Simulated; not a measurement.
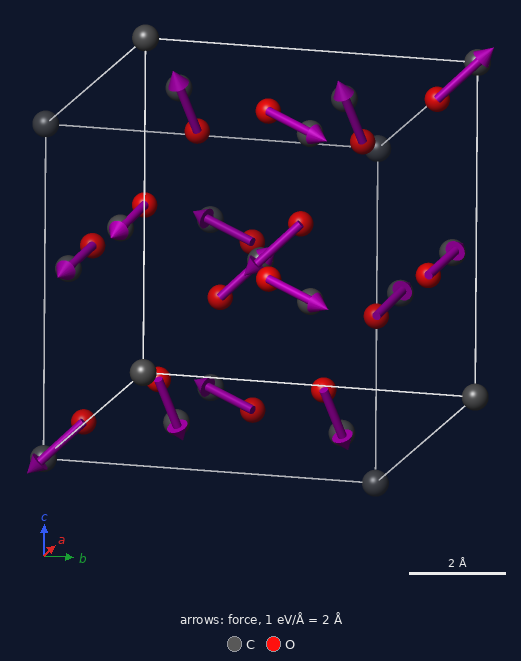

Starting geometry of a crystal of CO₂ (built on the database structure type) with the computed forces as purple arrows. A ball-and-stick model of the cell of the calculation, seen from a free direction.

The calculation used DFT, r2SCAN+rVV10, plane waves, PAW. (plane-wave cutoff 500 eV; k-point mesh 4 × 4 × 4; occupations fermi dirac; smearing width 0.02 eV; no spin polarisation; cell and atoms relaxed; force threshold 0.005 eV/Å)

Question: Is this structure relaxed? If not, where do the atoms go?

Answer: It isn't relaxed: the largest force vector, on O atoms, is 0.82 eV/Å. Measured relative to the changing cell, the final displacements run against the starting forces (cosine between the two patterns −1.00). Over 5 accepted moves (8 points after the start) the energy falls by 10.7 meV per atom. The largest force component goes from 0.82 to 0.0029 eV/Å. The pressure goes from −3.12 to −0.01 GPa. The line search rejected the trial step at point 2 of the run, counted from 0. The SCF was repeated twice at an unchanged geometry on a basis and grid sized afresh for the cell, which shifted the energy by 1.3 meV per atom at most. The largest moves relative to the cell, 0.051 Å, are those of O atoms. By element the largest moves are O 0.051 Å, C 0.003 Å. The drawn cell changes as follows: a = b = c 7.226 → 6.861 Å (−5.0 %); the volume changes by −14.4 %. Among the contacts that change: C–O 1.169 → 1.160 Å. The space group stays R-3c (No. 167).

Timing: the r2SCAN+rVV10 relaxation behind this (24 atoms in its input) took 21 s of wall time on one NVIDIA H100 GPU, with 4 threads of AMD EPYC 7R13 (Zen 3). The host was shared with other jobs. The program was a development build.
